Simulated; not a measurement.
# LuN (Fm-3m): a series of runs

The runs below take LuN through single point, with HSE06 form with a typed share of exact exchange.

Everything below comes from runs of the program. Logs are shortened: lines on timing, memory, paths and dates and some standing lists are left out, and cuts for length are marked.

### Step 1. The crystal as given

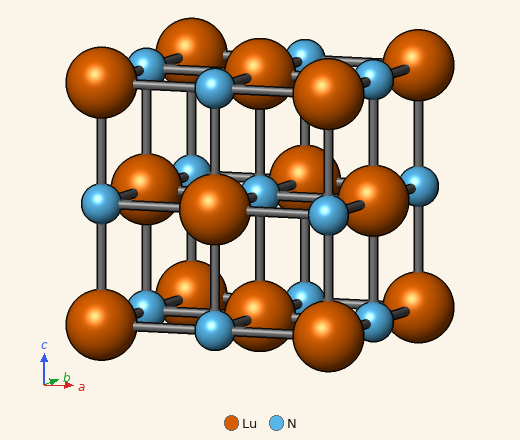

The structure, seen slightly off an axis (lutetium orange, nitrogen blue).

### Step 2. Single point, HSE06 form with a typed share of exact exchange

input.yaml reads:

```yaml
crystal:
  lattice:
    - [0.0, 2.383, 2.383]
    - [2.383, 0.0, 2.383]
    - [2.383, 2.383, 0.0]
  atoms:
    - { symbol: Lu, position: [0.0, 0.0, 0.0] }
    - { symbol: "N", position: [0.5, 0.5, 0.5] }
hamiltonian:
  xc: { exchange: pbe, correlation: pbe, exx: { coeff: 0.2, omega: 0.2 } }
  pseudopotentials: { kind: paw }
kpoints:
  mp_grid: { grid: [5, 5, 5] }
scf:
  occupations: { method: fermi_dirac, width: 0.05 }
output:
  forces: true
  stress: true
  eigenvalues: true
```

Potentials or basis: built-in PAW.

Launch:

```
> dft run input.yaml --threads 2 --pin off --max-ram 5632MiB --backend cpu --events-out ev --progress --plain --runs-dir out
```

Log:

```text
Warning: output.stress: scf.convergence.dr2_threshold = 1e-7 eV (the SCF's general default) is looser than the 2e-10 eV advised for a printed stress (1e-10 eV for each atom of the cell: 2). What an SCF threshold leaves in a stress goes as its square root, and in the free energy as the threshold itself, and one threshold admits the most on a small cell: of the crystals measured, under no hybrid functional and no lock of the moments, on runs that ended without the residual-converged pass, on stresses that held no estimate of that error, the worst erred by over 100 MPa in a component at 1e-7 eV an atom and by under 5 at 1e-10. Set scf.convergence.dr2_threshold to 2e-10 eV or tighter. The threshold is an SCF's pass mark: one that does not reach it within its budget of iterations ends unconverged, or closes short of it on a stop that the run arms, and scf.convergence.dr2_threshold's page says what that costs each kind of run
Warning: output.stress: scf.exx.energy_threshold = 1e-6 eV is looser than the 2e-8 eV advised for a stress under a hybrid functional (1e-8 eV for each atom of the cell: 2). Every SCF of the exchange loop can meet its threshold on dr2 while the loop round them stops early: no threshold on dr2 bounds what that leaves in the stress. Set scf.exx.energy_threshold to 2e-8 eV or tighter. The threshold is the loop's pass mark: a loop that does not reach it within its budget of cycles ends unconverged, and scf.exx.energy_threshold's page has the law
Warning: RAYON_NUM_THREADS=2 ignored (pool sized by the plan → 2); use --threads N
Engine: dft, aarch64-unknown-linux-gnu
Pseudopotentials: kind: paw
Pseudopotential: Lu, paw, valence charge 25, recommended cutoff 420 eV (normal), Lu.paw
Pseudopotential: N, paw, valence charge 5, recommended cutoff 420 eV (normal), N.paw
Functional definition: unnamed
  parameter a_1 = 0.2
  parameter omega_1 = 0.2/angstrom
  exchange = pbe_x + (-a_1)*pbe_x_sr(omega_1) + a_1*exact_x_sr(omega_1)
  correlation = pbe_c
Crystal: 2 atoms, lattice volume = 27.065 Å³
Basis set: ecut = 420 eV, 531 PW (Γ), exchange–correlation on 48×48×48 points (8 copies of the dense FFT grid, shifted against one another)
Bands: 19, of which v1, the nominal top of the filled ones, is band 15 counted from 1 (14 counted from 0)
Symmetry: 48 space group operations
Space group: Fm-3m (ITA 225), of the structure as read, at distance tolerance 3.0e-5 Å
k-points: 10 of 125
Non-local potential: Lu, projectors of the file, l = 0: 3, l = 1: 2, l = 2: 2, l = 3: 3
Non-local potential: N, projectors of the file, l = 0: 2, l = 1: 2, l = 2: 1
PAW form: soft (Blöchl's): semilocal exchange-correlation on the pseudo side does not see the compensation charge
PAW frozen core: Lu, regenerated for the run's functional, and the local potential with it (the file was generated under x = pbe(κ = 0.804, μ = 0.2195149727645171), c = pbe(β = 0.06672455060314922))
PAW frozen core: N, regenerated for the run's functional, and the local potential with it (the file was generated under x = pbe(κ = 0.804, μ = 0.2195149727645171), c = pbe(β = 0.06672455060314922))
PAW one-centre angular grid: Lu, 590 points (default); XC on 96 Gauss nodes
PAW one-centre angular grid: N, 110 points (default); XC on 64 Gauss nodes
Initial density: superposition of atomic densities (neutral atoms: chi_scale 0, normalization atom), corrected by the library's trained network
Initial wavefunctions: pseudopotential atomic-orbital guess
Functional: x = pbe(κ = 0.804, μ = 0.2195149727645171), c = pbe(β = 0.06672455060314922), warm-up for x = pbe(κ = 0.804, μ = 0.2195149727645171) + 0.2 (exact − pbe) at short range (hse, ω = 0.2 Å⁻¹), c = pbe(β = 0.06672455060314922)
SCF iter   1: F=—  HF=-15119.924900 eV  |F-HF|=—  |Δ(HF+E_count)|=         —  Δρ=2.33e-3  dr2=1.42e-3  ethr=1.77e-3  ⟨swp⟩=5.0  Hψ=792  notcnv=0
preconditioner: auto → none  [insulator: Δε(μ)=0.148 eV  Ē_g=14.420 eV  σ=0.050 eV  W_gap=0.61  n_scr=14 (ndim 8)  ℏωp=37.8 eV  f_vac=0.000  D(μ)=0.40/eV (n_scr^D=0)]
SCF iter   2: F=—  HF=-15119.924545 eV  |F-HF|=—  |Δ(HF+E_count)|=   3.55e-4  Δρ=8.59e-4  dr2=2.03e-4  ethr=4.73e-6  ⟨swp⟩=4.0  Hψ=611  notcnv=0
SCF iter   3: F=—  HF=-15119.924399 eV  |F-HF|=—  |Δ(HF+E_count)|=   1.46e-4  Δρ=3.16e-4  dr2=2.16e-5  ethr=6.76e-7  ⟨swp⟩=4.0  Hψ=549  notcnv=0
iter 4 solved again at ethr=5.81e-9 eV; its pass at ethr=7.20e-8 eV (dr2=1.74e-6 eV) is discarded
SCF iter   4: F=—  HF=-15119.924406 eV  |F-HF|=—  |Δ(HF+E_count)|=   7.87e-6  Δρ=1.13e-4  dr2=1.72e-6  ethr=5.81e-9  ⟨swp⟩=2.2  Hψ=771  notcnv=0
SCF iter   5: F=—  HF=-15119.924410 eV  |F-HF|=—  |Δ(HF+E_count)|=   3.14e-6  Δρ=8.57e-6  dr2=8.79e-9  ethr=5.74e-9  ⟨swp⟩=3.1  Hψ=370  notcnv=0
SCF iter   6: F=—  HF=-15119.924410 eV  |F-HF|=—  |Δ(HF+E_count)|=   3.88e-8  Δρ=7.31e-6  dr2=1.52e-8  ethr=2.93e-11  ⟨swp⟩=5.3  Hψ=681  notcnv=0
SCF iter   7: F=-15119.924410 eV  HF=-15119.924410 eV  |F-HF|=6.08e-10  |Δ(HF+E_count)|=   2.74e-9  Δρ=1.59e-6  dr2=6.83e-10  ethr=2.93e-11  ⟨swp⟩=3.1  Hψ=372  notcnv=0
SCF 1 converged in 7 iterations: F = -15119.924410 eV  dr2 = 6.83e-10
Initial density: handed on by an earlier stage of this run
Initial wavefunctions: those handed on with the density
Functional: x = pbe(κ = 0.804, μ = 0.2195149727645171) + 0.2 (exact − pbe) at short range (hse, ω = 0.2 Å⁻¹), c = pbe(β = 0.06672455060314922)
Exchange kernel: α = 0.2000, screened, ω = 0.2000 Å⁻¹, Wigner–Seitz truncation, v(0) = 1111.2428 eV·Å³, q-mesh 5×5×5, nearest image of the exchange supercell L = 16.85 Å, pair-density grid 15×15×15, without the augmentation charges, whose exchange is taken in its separable form by FFT convolution over the k-point mesh (sized by the pseudopotential files, 20×20×20 at the most), smooth part of the exact exchange by density-matrix convolution
Frozen-core exchange: fock
iter 1 solved again at ethr=6.08e-5 eV; its pass at ethr=1.00e-1 eV (dr2=1.82e-2 eV) is discarded
SCF iter   1: F=—  HF=-15119.811188 eV  |F-HF|=—  |Δ(HF+E_count)|=         —  Δρ=1.48e-2  dr2=3.95e-2  ethr=6.08e-5  ⟨swp⟩=4.2  Hψ=985  notcnv=0
eigensolver tolerance schedule calibrated: the retry pair's looser diagonalisation under-reported the residual by θ = 0.49 (0.15/decade); ethr = c·dr2/N_el runs at the constant in force after the calibration composes with the one it found (an armed cap, an earlier calibration), c = 4.3e-2
preconditioner: auto → none  [insulator: Δε(μ)=0.991 eV  Ē_g=17.117 eV  σ=0.050 eV  W_gap=1.00  n_scr=14 (ndim 8)  ℏωp=37.8 eV  f_vac=0.000  D(μ)=0.00/eV (n_scr^D=0)]
SCF iter   2: F=—  HF=-15119.770249 eV  |F-HF|=—  |Δ(HF+E_count)|=   4.09e-2  Δρ=9.26e-3  dr2=1.94e-2  ethr=5.11e-5  ⟨swp⟩=4.1  Hψ=689  notcnv=0
SCF iter   3: F=—  HF=-15119.749031 eV  |F-HF|=—  |Δ(HF+E_count)|=   2.12e-2  Δρ=2.84e-3  dr2=1.69e-3  ethr=2.25e-5  ⟨swp⟩=4.0  Hψ=609  notcnv=0
SCF iter   4: F=—  HF=-15119.758456 eV  |F-HF|=—  |Δ(HF+E_count)|=   9.42e-3  Δρ=1.96e-3  dr2=1.34e-3  ethr=1.19e-6  ⟨swp⟩=4.4  Hψ=588  notcnv=0
SCF iter   5: F=—  HF=-15119.757946 eV  |F-HF|=—  |Δ(HF+E_count)|=   5.10e-4  Δρ=1.42e-4  dr2=1.47e-5  ethr=1.19e-6  ⟨swp⟩=4.0  Hψ=519  notcnv=0
SCF iter   6: F=—  HF=-15119.758049 eV  |F-HF|=—  |Δ(HF+E_count)|=   1.03e-4  Δρ=2.71e-4  dr2=2.65e-5  ethr=2.56e-9  ⟨swp⟩=5.1  Hψ=704  notcnv=0
SCF iter   7: F=-15119.758042 eV  HF=-15119.758043 eV  |F-HF|=5.12e-7  |Δ(HF+E_count)|=   6.66e-6  Δρ=3.73e-5  dr2=7.17e-7  ethr=2.56e-9  ⟨swp⟩=4.9  Hψ=500  notcnv=0
SCF 2 stopped early in 7 iterations: F = -15119.758042 eV  dr2 = 7.17e-7
hybrid outer 1: dexx = +9.467e-3 eV, tail = 2.43e-4 eV
Exchange kernel: α = 0.2000, screened, ω = 0.2000 Å⁻¹, Wigner–Seitz truncation, v(0) = 1111.2428 eV·Å³, q-mesh 5×5×5, nearest image of the exchange supercell L = 16.85 Å, pair-density grid 15×15×15, without the augmentation charges, whose exchange is taken in its separable form by FFT convolution over the k-point mesh (sized by the pseudopotential files, 20×20×20 at the most), smooth part of the exact exchange by density-matrix convolution
Frozen-core exchange: fock
SCF iter   1: F=—  HF=-15119.757357 eV  |F-HF|=—  |Δ(HF+E_count)|=         —  Δρ=9.93e-5  dr2=2.71e-6  ethr=4.04e-6  ⟨swp⟩=2.5  Hψ=385  notcnv=0
preconditioner: auto → none  [insulator: Δε(μ)=0.942 eV  Ē_g=16.740 eV  σ=0.050 eV  W_gap=1.00  n_scr=14 (ndim 8)  ℏωp=37.8 eV  f_vac=0.000  D(μ)=0.00/eV (n_scr^D=0)]
SCF iter   2: F=—  HF=-15119.757358 eV  |F-HF|=—  |Δ(HF+E_count)|=   1.86e-6  Δρ=5.58e-5  dr2=8.98e-7  ethr=8.61e-9  ⟨swp⟩=4.2  Hψ=572  notcnv=0
SCF iter   3: F=—  HF=-15119.757358 eV  |F-HF|=—  |Δ(HF+E_count)|=   2.20e-7  Δρ=1.39e-5  dr2=2.40e-8  ethr=2.82e-9  ⟨swp⟩=3.1  Hψ=380  notcnv=0
SCF iter   4: F=—  HF=-15119.757358 eV  |F-HF|=—  |Δ(HF+E_count)|=   1.44e-7  Δρ=1.01e-5  dr2=2.69e-8  ethr=4.43e-11  ⟨swp⟩=4.3  Hψ=645  notcnv=0
SCF iter   5: F=-15119.757358 eV  HF=-15119.757358 eV  |F-HF|=5.09e-11  |Δ(HF+E_count)|=   9.11e-9  Δρ=5.72e-7  dr2=1.52e-10  ethr=4.43e-11  ⟨swp⟩=3.9  Hψ=465  notcnv=0
SCF 3 converged in 5 iterations: F = -15119.757358 eV  dr2 = 1.52e-10
  Residual-converged pass: ⟨swp⟩=3.6  Hψ=394  notcnv=0  max |occ|·‖R‖ = 2.4e-6 eV (tolerance 2.4e-6 eV)  dr2=1.56e-10  dr2_onsite=1.76e-11  max |Δocc| = 8.9e-16
hybrid outer 2: dexx = +8.436e-7 eV, tail = 3.55e-8 eV, Δε = 7.48e-3 eV (about 2.40e-4 eV left of the loop's levels)
hybrid SCF converged: 2 outer / 12 inner (+7 warm-up), last move |dexx| = 8.44e-7 eV, tail = 3.55e-8 eV
Stability not checked: this state was not tested for a lower state beside it, because the functional holds exact exchange (a hybrid, or Hartree-Fock), whose exchange loop this test does not read (fock_operator; see scf.lower_state_search)
Free energy (F): -15119.757358 eV
Frozen-core exchange: fock
Harris-Foulkes:  -15119.757358 eV  (|F-HF|=5.09e-11)
Internal energy: -15119.757353 eV  (E = F + TS)
E sigma→0 (E₀):  -15119.757355 eV
Entropy (-TS):   -0.000006 eV (-0.003 meV/atom)
Fermi energy:    16.562179 eV
--- Per-component energies (eV) ---
  E_band       = 97.528246
  E_kinetic    = 549.620813
  E_local      = -6179.210637  (includes V_loc(G=0)·N_el)
  E_nonlocal   = 610.911244
  E_hartree    = 2584.198452
  E_xc         = -234.690109
  E_vxc        = -280.947475  (∫ρ·V_xc dr)
  E_exx        = -96.451487  (= α·E_x^exact, valence–valence)
  E_paw        = -7441.898253  (= ΣΔE_a)
  E_vpaw       = 421.660190  (= ΣTr[D̂ρ^β])
  E_aug_tail   = 0.000165  (compensation charges beyond the density's cutoff)
  E_ewald      = -4913.574726
  E_core_change = 1.337187  (= ΣΔE_core)
  E_smearing   = -0.000006  (= −TS)
  E_closure    = -0.000000  (closes the sum)
  Σ components = -15119.757358   (vs F -15119.757358, Δ=-1.82e-12)
--- Forces (eV/Å), atoms counted from 1 ---
  atom   1  Lu    -0.00000000    -0.00000000    -0.00000000
  atom   2  N      0.00000000     0.00000000    -0.00000000
  max |Σ_I F_I| component: 1.18e-29 eV/Å
--- Stress (GPa, compression-positive) ---
       -0.482700       0.000000      -0.000000
       -0.000000      -0.482700       0.000000
       -0.000000       0.000000      -0.482700
  P = ⅓ Tr σ = -0.4827 GPa (-4.827 kbar)
--- Band table (eV; the first three rows and the last of 10) ---
  k-point 0: bands = ["-40.5017", "-9.9036", "-9.9036", "-9.9036", "0.9591", "10.8148", "10.8148", "10.8148", "10.9214", "11.0790", "11.0790", "11.0790", "16.1077", "16.1077", "16.1077", "20.3275", "20.3275", "20.3275", "20.4797"]
  k-point 1: bands = ["-40.4840", "-10.2501", "-9.9285", "-9.9285", "1.6804", "10.7673", "10.8701", "10.8701", "10.9459", "11.0434", "11.0434", "11.0800", "13.8069", "14.8571", "14.8571", "20.5663", "21.4200", "21.4200", "22.7437"]
  k-point 2: bands = ["-40.4551", "-10.7541", "-9.9685", "-9.9685", "2.9268", "10.6460", "10.9780", "10.9780", "10.9861", "11.0260", "11.0260", "11.0817", "11.3935", "13.4465", "13.4465", "22.1963", "23.7257", "23.7257", "24.4309"]
  k-point 9: bands = ["-40.4376", "-10.5410", "-10.3148", "-10.1417", "2.4528", "10.8692", "10.9504", "10.9842", "11.0129", "11.0316", "11.0336", "11.0616", "12.6676", "13.8040", "13.9437", "20.3303", "22.8295", "25.0890", "25.6054"]
```

Wall time 10 s (2 threads of Arm Neoverse V2, shared host); peak memory 0.66 GiB.

Results:

| Property | Result |
| --- | --- |
| Free energy | -15119.7574 eV |
| Pressure | -0.5 GPa |
| Band gap on the k mesh | 0.94 eV, indirect (least direct gap 1.71 eV) |

Levels at points of the mesh, in eV from the valence-band top:
| k point | band 13 | band 14 | band 15 | band 16 | band 17 | band 18 |
| --- | --- | --- | --- | --- | --- | --- |
| (0.00, 0.00, 0.00) | 0.00 | 0.00 | 0.00 | 4.22 | 4.22 | 4.22 |

Caveat: the k mesh is coarse (spacing up to 0.46 Å⁻¹), so the values aren't converged, least of all with exact exchange; odd divisions of the mesh miss points on the zone boundary, where band edges often lie, so the gap on the mesh can be too wide; the pressure holds a Pulay correction of +0.3 GPa for the finite cutoff; spin-orbit coupling is left out, which moves the levels of the heavy elements; the thresholds are loose for stress. A k mesh can miss the band edges.

[end of part 1 of 2]
